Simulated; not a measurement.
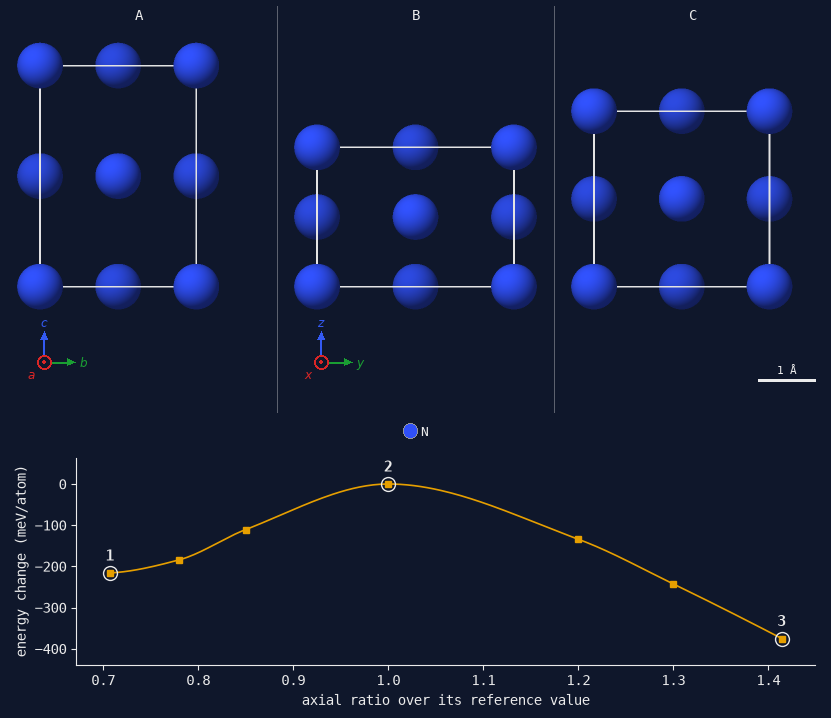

Energy scan for a crystal of N (Fm-3m), in which the ratio of the cell's length along z to its lengths across, counted as 1 for the reference, is changed at fixed volume (a tetragonal or Bain path), with the atoms kept at their fractional coordinates. x, y and z are the Cartesian axes of the input. The frames are shuffled; the numbered points of the plot belong to them. The picture is a ball-and-stick view of the conventional cell (4 times the calculation's cell), seen along the a axis. Lengths and directions refer to the drawn axes.

Theory: DFT PBE+D3(BJ), scalar-relativistic, plane waves, PAW. Settings: plane-wave cutoff 420 eV; k-point mesh 28 × 28 × 28; occupations gaussian; smearing width 0.15 eV; no spin polarisation. Energies (free energies at the smearing named) are counted from the cell as listed in its source, which wasn't relaxed.

### Which frame belongs to which numbered point?

Point 1 is frame B (the relative ratio 0.707, −216 meV/atom); 2 is frame C (the relative ratio 1.00, 0 meV/atom); 3 is frame A (the relative ratio 1.414, −375 meV/atom). The lowest computed point lies at the relative ratio 1.414 (−375 meV/atom). A local maximum lies at 1.00 (0 meV/atom). The energy is still falling at the end of the range, so the minimum along this coordinate lies there or beyond. The end points stand at −216 meV/atom (0.707) and −375 meV/atom (1.414). The distortion takes the space group from Fm-3m to I4/mmm, except for Im-3m at 0.707. At the relative ratio 1.414 the cell of the drawing goes a 3.108 → 2.769 Å, b 3.108 → 2.769 Å, c 3.108 → 3.915 Å.

Cost: 7 of the runs behind this (PBE+D3(BJ) single point) took 3.5 to 11 s of wall time each (median 9.7 s), on one thread (processor not recorded). Launch command: `dft run input.yaml --threads 1 --pin off --max-ram 1228MiB --backend cpu --events-out ev --progress --plain --runs-dir out`. The program was a development build.
